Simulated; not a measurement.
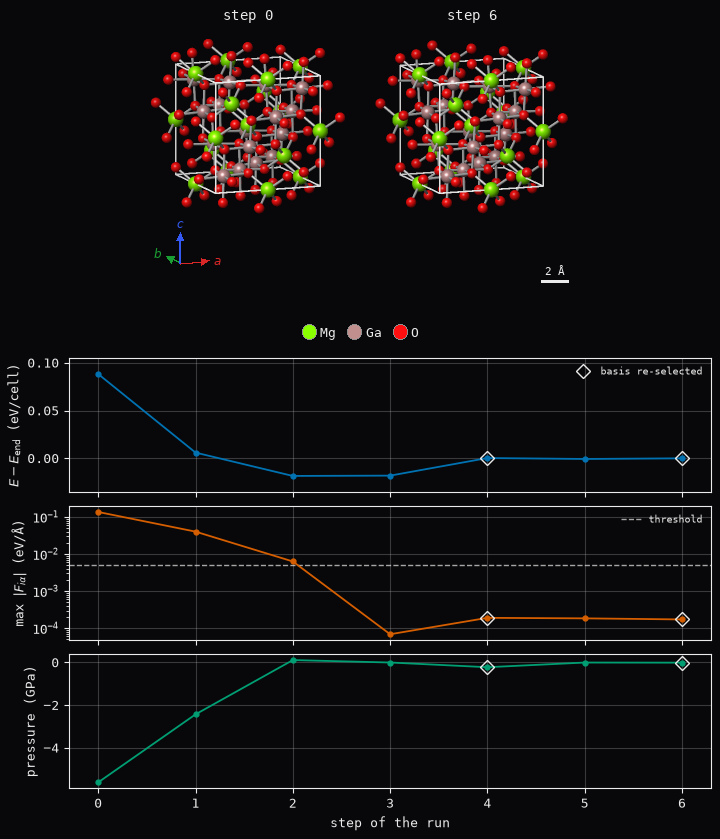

First and last geometry of a relaxation of crystalline MgGa₂O₄ (set up in Fd-3m), with the history of the run. The picture is a ball-and-stick view of the conventional cell (4 times the calculation's cell), seen slightly off an axis. Lengths and directions refer to the drawn axes.

Case: relaxed again under DFT PBEsol, scalar-relativistic, plane waves, PAW.

Level of theory: DFT PBEsol, scalar-relativistic, plane waves, PAW. Settings: plane-wave cutoff 420 eV; k-point mesh 6 × 6 × 6; occupations gaussian; smearing width 0.02 eV; no spin polarisation; cell and atoms relaxed; force threshold 0.005 eV/Å; at most 50 steps.

### What do the curves and the structures tell?

It converged. The atoms keep their places relative to the cell (all moves are under 0.005 Å). The volume changes by −3.1 %, with a = b = c 8.449 → 8.360 Å (−1.1 %). Some distances before and after: Ga–O 2.023 → 2.000 Å, Mg–O 1.991 → 1.973 Å. The space group stays Fd-3m (No. 227). The energy falls by 88.2 meV per cell of the calculation in 4 accepted moves (6 points after the start). The largest force component goes from 0.14 to 0.00017 eV/Å. Pressure: −5.62 GPa at the start and −0.01 GPa at the end. The SCF was repeated twice at an unchanged geometry on a basis and grid sized afresh for the cell, which shifted the energy by 18.4 meV per cell of the calculation at most. The run took 78 s on 4 threads of Intel(R) Xeon(R) Processor @ 2.50GHz (Skylake/Cascade Lake) (shared host), peak memory 0.68 GiB.

```tsv
step	E − E(0), meV/atom	largest force component, eV/Å	pressure, GPa	volume, Å³/atom	note
0	0.00	0.1366	-5.62	10.772	
1	-5.87	0.0403	-2.43	10.585	
2	-7.62	0.0063	0.11	10.442	
3	-7.60	0.0001	0.00	10.448	
4	-6.28	0.0002	-0.22	10.448	same geometry, new basis
5	-6.35	0.0002	0.00	10.435	
6	-6.30	0.0002	-0.01	10.435	same geometry, new basis
```
